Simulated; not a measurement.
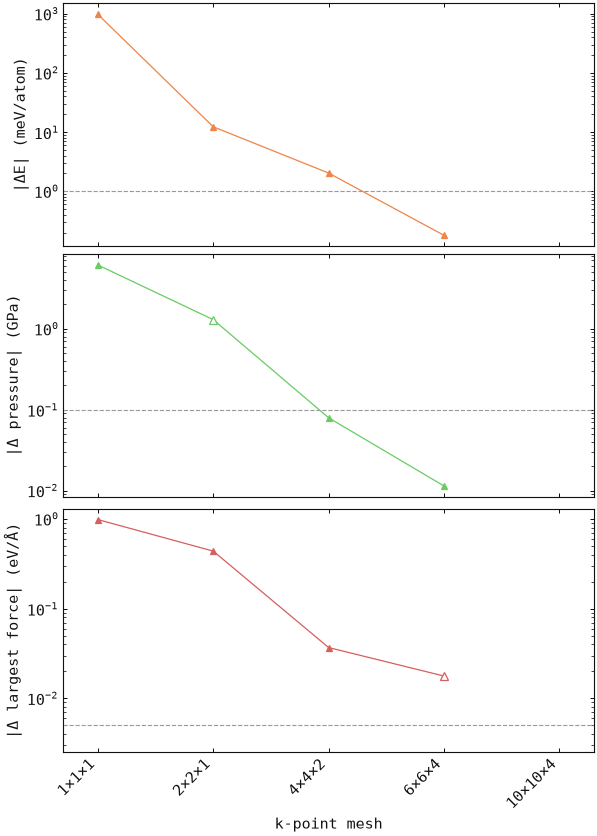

One cell, run at 5 values of the k-point mesh.
The run: NbAs$_{2}$ (P1, 6 atoms in the cell), by DFT PBE, scalar-relativistic, plane waves, PAW; cutoff 420 eV, Gaussian smearing of 0.1 eV.
ΔE is the free energy less its value at the densest setting, 10×10×4.
Dashed lines or grey bands mark the tolerance: 1 meV/atom, 0.1 GPa and 0.005 eV/Å.
On logarithmic panels, open markers lie below the reference value and filled ones above.
The atoms sit off their equilibrium sites.

> From which setting is the free energy converged to 1 meV/atom?

The free energy is within 1 meV/atom of the densest setting's value from 6×6×4 on. It is off by 980 meV/atom at 1×1×1, 12 meV/atom at 2×2×1 and 2 meV/atom at 4×4×2 (always above it). The system is metallic at this level, and the Fermi surface makes the k-point sum converge slowly and unevenly.

> How does the pressure behave (tolerance 0.1 GPa)?

The pressure is within 0.1 GPa of the densest setting's value from 4×4×2 on. It is off by 6.1 GPa at 1×1×1 and 1.3 GPa at 2×2×1 (on both sides of it).

> How does the largest force behave (tolerance 0.005 eV/Å)?

The largest force at the last setting but one, 6×6×4, is still more than 0.005 eV/Å from the densest setting's value, so the scan doesn't show it converged. It is off by 0.98 eV/Å at 1×1×1, 0.037 eV/Å at 4×4×2 and 0.018 eV/Å at 6×6×4 (on both sides of it).

Cost: 5 timed runs behind this (PBE single point; inputs of 6 atoms) took 3 s to 2.8 min of wall time each (median 16 s), on one thread of Intel Xeon at 2.5 GHz (Skylake/Cascade Lake). Launch command: `dft run input.yaml --threads 1 --pin off --max-ram 2560MiB --backend cpu --events-out ev --progress --plain --runs-dir out`. The hosts were shared with other jobs. The program was a development build.
